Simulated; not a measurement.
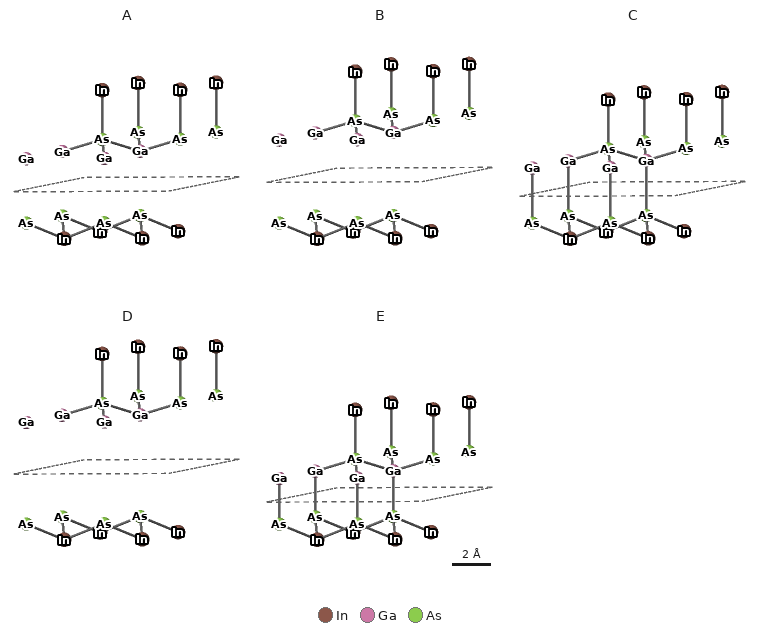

Energy scan for crystalline InGaAs$_{2}$ (R3m), in which the crystal is pulled apart rigidly along the normal of the (0 0 −1) plane of the conventional cell, at a cut between a plane of As below and one of Ga above, 2.45 Å apart. One cut stands in each cell, which starts 20.5 Å high; nothing is relaxed, and the dashed outline marks the cut. Style: ball-and-stick. Shown: the layers on both sides of the cut, from the side, nearly along the cut plane.

Theory: DFT r2SCAN, scalar-relativistic, plane waves, PAW. Settings: plane-wave cutoff 500 eV; k-point mesh 9 × 9 × 2; occupations gaussian; smearing width 0.03 eV; no spin polarisation. Energies (free energies at the smearing named) are counted from the relaxed crystal.

Question: Rank the frames from lowest to highest energy.

Answer: Lowest first: E (the opening 0.00 Å, 0.000 J/m²), C (the opening 0.50 Å, 0.527 J/m²), A (the opening 1.00 Å, 1.273 J/m²), B (the opening 2.00 Å, 2.146 J/m²), D (the opening 3.00 Å, 2.434 J/m²). Over the whole scan: at the widest opening, 3.00 Å, the energy has risen by 2.434 J/m², and it is still rising, so the work of separation is somewhat larger. The steepest rise lies between 0.50 Å and 1.00 Å, with a mean traction of about 15 GPa. The band gap on the mesh, 0.12 eV in the reference, closes at 0.50 Å, 1.00 Å, 2.00 Å, 3.00 Å.

Timing: 5 of the runs behind this (r2SCAN single point; inputs of 12 atoms) took 22 to 49 s of wall time each (median 30 s), on 2 threads of AMD EPYC 9R45 (Zen 5). Launch command: `dft run input.yaml --threads 2 --pin off --max-ram 5120MiB --backend cpu --events-out ev --progress --plain --runs-dir out`. The hosts were shared, and the program was a development build.
